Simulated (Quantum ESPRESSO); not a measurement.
Geometry relaxation, with input and output: Ta$_{2}$C (part 2 of 2)

Continued. System: Ta$_{2}$C (P-1, 3 atoms in the cell). Method: Kohn-Sham DFT of a periodic cell, PBEsol, GBRV 1.5 PBEsol, no spin polarisation (Quantum ESPRESSO 7.5); cutoff 761.92 eV, 8×8×5 k-mesh, fermi-dirac of 0.05 eV. The structure derives from an entry of the Crystallography Open Database.

Geometry of the input (Å; fractional positions):
```
3.1059  -0.0311  0.0000
-1.5798  2.7053  0.0000
0.0000  0.0000  4.9464
Ta 0.6667  0.3333  0.7480
Ta 0.3333  0.6667  0.2520
C  0.0000  0.0000  0.0000
```

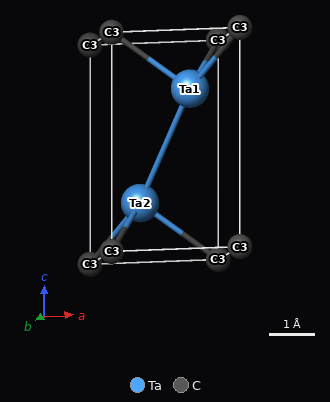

**Figure 1.** The geometry at step 1 of the log (ball-and-stick view of the cell of the calculation, seen at an oblique angle; atoms are numbered from 1 in the order of the input).

What the program printed, continued:
```
     negative rho (up, down):  2.007E-01 0.000E+00

     Self-consistent Calculation

     iteration #  1     ecut=    56.00 Ry     beta= 0.50
     Davidson diagonalization with overlap
     ethr =  1.00E-06,  avg # of iterations =  2.9

     Threshold (ethr) on eigenvalues was too large:
     Diagonalizing with lowered threshold

     Davidson diagonalization with overlap
     ethr =  1.60E-08,  avg # of iterations =  2.0

     negative rho (up, down):  2.007E-01 0.000E+00

     total energy              =    -295.12706595 Ry
     estimated scf accuracy    <       0.00000528 Ry

     iteration #  2     ecut=    56.00 Ry     beta= 0.50
     Davidson diagonalization with overlap
     ethr =  1.76E-08,  avg # of iterations =  2.3

     negative rho (up, down):  2.007E-01 0.000E+00

     total energy              =    -295.12706735 Ry
     estimated scf accuracy    <       0.00000498 Ry

     iteration #  3     ecut=    56.00 Ry     beta= 0.50
     Davidson diagonalization with overlap
     ethr =  1.66E-08,  avg # of iterations =  2.0

     negative rho (up, down):  2.007E-01 0.000E+00

     total energy              =    -295.12706816 Ry
     estimated scf accuracy    <       0.00000003 Ry

     iteration #  4     ecut=    56.00 Ry     beta= 0.50
     Davidson diagonalization with overlap
     ethr =  1.09E-10,  avg # of iterations =  2.7

     negative rho (up, down):  2.007E-01 0.000E+00

     total energy              =    -295.12706817 Ry
     estimated scf accuracy    <          9.5E-09 Ry

     iteration #  5     ecut=    56.00 Ry     beta= 0.50
     Davidson diagonalization with overlap
     ethr =  3.18E-11,  avg # of iterations =  2.3

     negative rho (up, down):  2.007E-01 0.000E+00

     total energy              =    -295.12706817 Ry
     estimated scf accuracy    <          1.6E-09 Ry

     iteration #  6     ecut=    56.00 Ry     beta= 0.50
     Davidson diagonalization with overlap
     ethr =  5.28E-12,  avg # of iterations =  2.2

     negative rho (up, down):  2.007E-01 0.000E+00

     End of self-consistent calculation

     Number of k-points >= 100: set verbosity='high' to print the bands.

     the Fermi energy is    18.3012 ev

!    total energy              =    -295.12706817 Ry
     estimated scf accuracy    <          1.0E-10 Ry
     smearing contrib. (-TS)   =      -0.00058370 Ry
     internal energy E=F+TS    =    -295.12648447 Ry

     The total energy is F=E-TS. E is the sum of the following terms:
     one-electron contribution =     -29.28074730 Ry
     hartree contribution      =      30.48499329 Ry
     xc contribution           =     -87.68677112 Ry
     ewald contribution        =    -208.64395934 Ry

     convergence has been achieved in   6 iterations

     negative rho (up, down):  2.007E-01 0.000E+00

     Forces acting on atoms (cartesian axes, Ry/au):

     atom    1 type  1   force =     0.00011135    0.00006072   -0.00135525
     atom    2 type  1   force =    -0.00011135   -0.00006072    0.00135525
     atom    3 type  2   force =     0.00000000    0.00000000    0.00000000

     Total force =     0.001925     Total SCF correction =     0.000058

     Computing stress (Cartesian axis) and pressure

     negative rho (up, down):  2.007E-01 0.000E+00
          total   stress  (Ry/bohr**3)                   (kbar)     P=      -30.11
  -0.00018596   0.00022251  -0.00006408          -27.36       32.73       -9.43
   0.00022251  -0.00017934  -0.00000062           32.73      -26.38       -0.09
  -0.00006408  -0.00000062  -0.00024884           -9.43       -0.09      -36.61

     Energy error            =      1.5E-05 Ry
     Gradient error          =      1.4E-03 Ry/Bohr

     number of scf cycles    =   2
     number of bfgs steps    =   1

     energy             old  =    -295.1270534864 Ry
     energy             new  =    -295.1270681719 Ry

     CASE: energy            _new < energy            _old

     new trust radius        =       0.0023618371 bohr
     new conv_thr            =            8.8E-12 Ry

ATOMIC_POSITIONS (angstrom)
Ta               1.5441852343        0.8811657149        3.6969158857
Ta              -0.0181331173        1.7930930867        1.2494841143
C                0.0000000000        0.0000000000        0.0000000000

     NEW-OLD atomic charge density approx. for the potential

     negative rho (up, down):  2.007E-01 0.000E+00

     Self-consistent Calculation

     iteration #  1     ecut=    56.00 Ry     beta= 0.50
     Davidson diagonalization with overlap
     ethr =  1.00E-06,  avg # of iterations =  2.1

     Threshold (ethr) on eigenvalues was too large:
     Diagonalizing with lowered threshold

     Davidson diagonalization with overlap
     ethr =  8.12E-09,  avg # of iterations =  2.0

     negative rho (up, down):  2.007E-01 0.000E+00

     total energy              =    -295.12707022 Ry
     estimated scf accuracy    <       0.00000270 Ry

     iteration #  2     ecut=    56.00 Ry     beta= 0.50
     Davidson diagonalization with overlap
     ethr =  9.01E-09,  avg # of iterations =  2.3

     negative rho (up, down):  2.007E-01 0.000E+00

     total energy              =    -295.12707093 Ry
     estimated scf accuracy    <       0.00000255 Ry

     iteration #  3     ecut=    56.00 Ry     beta= 0.50
     Davidson diagonalization with overlap
     ethr =  8.49E-09,  avg # of iterations =  2.0

     negative rho (up, down):  2.007E-01 0.000E+00

     total energy              =    -295.12707134 Ry
     estimated scf accuracy    <       0.00000002 Ry

     iteration #  4     ecut=    56.00 Ry     beta= 0.50
     Davidson diagonalization with overlap
     ethr =  5.93E-11,  avg # of iterations =  2.7

     negative rho (up, down):  2.007E-01 0.000E+00

     total energy              =    -295.12707135 Ry
     estimated scf accuracy    <          5.0E-09 Ry

     iteration #  5     ecut=    56.00 Ry     beta= 0.50
     Davidson diagonalization with overlap
     ethr =  1.66E-11,  avg # of iterations =  2.3

     negative rho (up, down):  2.007E-01 0.000E+00

     total energy              =    -295.12707135 Ry
     estimated scf accuracy    <          8.0E-10 Ry

     iteration #  6     ecut=    56.00 Ry     beta= 0.50
     Davidson diagonalization with overlap
     ethr =  2.67E-12,  avg # of iterations =  2.2

     negative rho (up, down):  2.007E-01 0.000E+00

     total energy              =    -295.12707135 Ry
     estimated scf accuracy    <          4.9E-11 Ry

     iteration #  7     ecut=    56.00 Ry     beta= 0.50
     Davidson diagonalization with overlap
     ethr =  1.62E-13,  avg # of iterations =  1.4

     negative rho (up, down):  2.007E-01 0.000E+00

     End of self-consistent calculation

     Number of k-points >= 100: set verbosity='high' to print the bands.

     the Fermi energy is    18.3010 ev

!    total energy              =    -295.12707135 Ry
     estimated scf accuracy    <          3.3E-12 Ry
     smearing contrib. (-TS)   =      -0.00058457 Ry
     internal energy E=F+TS    =    -295.12648678 Ry

     The total energy is F=E-TS. E is the sum of the following terms:
     one-electron contribution =     -29.21614261 Ry
     hartree contribution      =      30.45348549 Ry
     xc contribution           =     -87.68561772 Ry
     ewald contribution        =    -208.67821194 Ry

     convergence has been achieved in   7 iterations

     negative rho (up, down):  2.007E-01 0.000E+00

     Forces acting on atoms (cartesian axes, Ry/au):

     atom    1 type  1   force =     0.00004494    0.00003576    0.00001195
     atom    2 type  1   force =    -0.00004494   -0.00003576   -0.00001195
     atom    3 type  2   force =     0.00000000    0.00000000    0.00000000

     Total force =     0.000083     Total SCF correction =     0.000010
     SCF correction compared to forces is large: reduce conv_thr to get better values

     Computing stress (Cartesian axis) and pressure

     negative rho (up, down):  2.007E-01 0.000E+00
          total   stress  (Ry/bohr**3)                   (kbar)     P=      -30.98
  -0.00019129   0.00022230  -0.00006332          -28.14       32.70       -9.31
   0.00022230  -0.00018463  -0.00000033           32.70      -27.16       -0.05
  -0.00006332  -0.00000033  -0.00025579           -9.31       -0.05      -37.63

     Energy error            =      3.2E-06 Ry
     Gradient error          =      4.5E-05 Ry/Bohr

     bfgs converged in   3 scf cycles and   2 bfgs steps
     (criteria: energy <  1.0E-05 Ry, force <  4.0E-04 Ry/Bohr)

     End of BFGS Geometry Optimization

     Final energy             =    -295.1270713478 Ry

     File ./tmp/pwscf.bfgs deleted, as requested
Begin final coordinates

ATOMIC_POSITIONS (angstrom)
Ta               1.5441852343        0.8811657149        3.6969158857
Ta              -0.0181331173        1.7930930867        1.2494841143
C                0.0000000000        0.0000000000        0.0000000000
End final coordinates

=------------------------------------------------------------------------------=
   JOB DONE.
=------------------------------------------------------------------------------=
```

Trajectory as extended XYZ (Å, eV, eV/Å), 3 frames, from step=0 to step=2:
```
3
Lattice="3.1059 -0.0311 0.0000 -1.5798 2.7053 0.0000 0.0000 0.0000 4.9464" Properties=species:S:1:pos:R:3:forces:R:3 step=0 energy=-4015.40812
Ta    1.5440    0.8811    3.6999    0.0048   0.0021  -0.0825
Ta   -0.0179    1.7932    1.2465   -0.0048  -0.0021   0.0825
C     0.0000    0.0000    0.0000    0.0000   0.0000   0.0000
3
Lattice="3.1059 -0.0311 0.0000 -1.5798 2.7053 0.0000 0.0000 0.0000 4.9464" Properties=species:S:1:pos:R:3:forces:R:3 step=1 energy=-4015.40832
Ta    1.5441    0.8811    3.6982    0.0029   0.0016  -0.0348
Ta   -0.0180    1.7931    1.2482   -0.0029  -0.0016   0.0348
C     0.0000    0.0000    0.0000    0.0000   0.0000   0.0000
3
Lattice="3.1059 -0.0311 0.0000 -1.5798 2.7053 0.0000 0.0000 0.0000 4.9464" Properties=species:S:1:pos:R:3:forces:R:3 step=2 energy=-4015.40836
Ta    1.5442    0.8812    3.6969    0.0012   0.0009   0.0003
Ta   -0.0181    1.7931    1.2495   -0.0012  -0.0009  -0.0003
C     0.0000    0.0000    0.0000    0.0000   0.0000   0.0000
```

Summary:

```tsv
quantity	value
outcome	converged
space group (tolerance 0.01 Å)	P-1 (2)
electrons treated	30
free energy	−4015.4084 eV
Fermi energy	18.301 eV
gap on the k-point mesh	none (metallic)
pressure	−3.10 GPa
final volume	41.32 Å³
largest force (length of the vector) at the end	0.002 eV/Å
final cell	a = 3.106 Å, b = 3.133 Å, c = 4.946 Å, α = 90.00°, β = 90.00°, γ = 120.86°
hardware	2 threads of AMD EPYC (Zen 5), 32 GiB of memory available, shared host
wall time	66 s (CPU time 2.2 min)
peak memory	0.52 GiB
```

Notes on the run: SCF correction compared to forces is large; negative rho. Spin–orbit coupling is left out, which matters for Ta.
